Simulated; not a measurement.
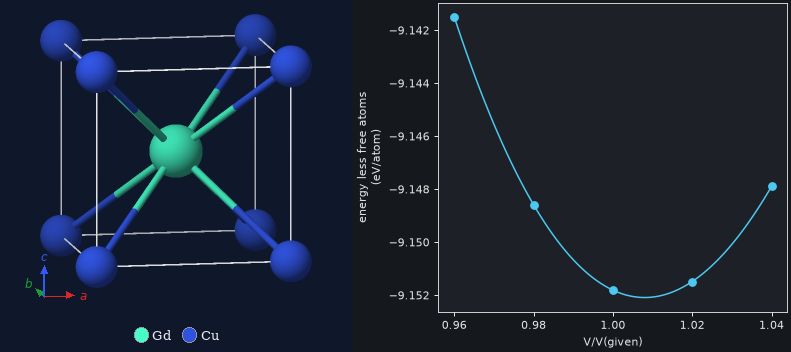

The figure shows the energy less free atoms against V/V(given) for GdCu, space group Pm-3m (No. 221). The conventional cell is drawn beside the plot.

Structure:
```xyz
2
Lattice="3.5020 0.0000 0.0000 0.0000 3.5020 0.0000 0.0000 0.0000 3.5020" Properties=species:S:1:pos:R:3 pbc="T T T"
Gd    1.7510    1.7510    1.7510
Cu    0.0000    0.0000    0.0000
```

Method: periodic Kohn-Sham DFT of a crystal at fixed atoms, scaled to the stated factor times the given cell; pressure positive in compression, energy less spherical unpolarised free atoms. Level: PBE, collinear spin. The state reached is ferromagnetic.

- method: all-electron LAPW
- relativity: scalar
- k mesh: 9×9×9
- occupations: Fermi–Dirac
- smearing width: 0.05 eV
- basis error target: 0.25 (meV/atom)
- nucleus: Gaussian

V(given) is 21.47 Å³/atom.

From this curve and the settings, what does the calculation give for the pressure and cell moment at the same points?

The pressure falls from 3.452 GPa at V/V(given) 0.96 to −1.880 GPa at 1.04, and changes sign near 1.01. The cell moment stays at about 7.065 μB.

```csv
V/V(given),pressure (GPa),cell moment (μB)
0.96,3.452,7.067
0.98,1.905,7.065
1.00,0.510,7.064
1.02,-0.747,7.064
1.04,-1.880,7.065
```

Caveats: no spin-orbit coupling on heavy atoms; open f shell, the state may not be the lowest.

Timing: 5 timed runs behind this (inputs of 2 atoms) took 41 to 56 s of wall time each (median 46 s), on one thread (processor not recorded). The program was a development build.
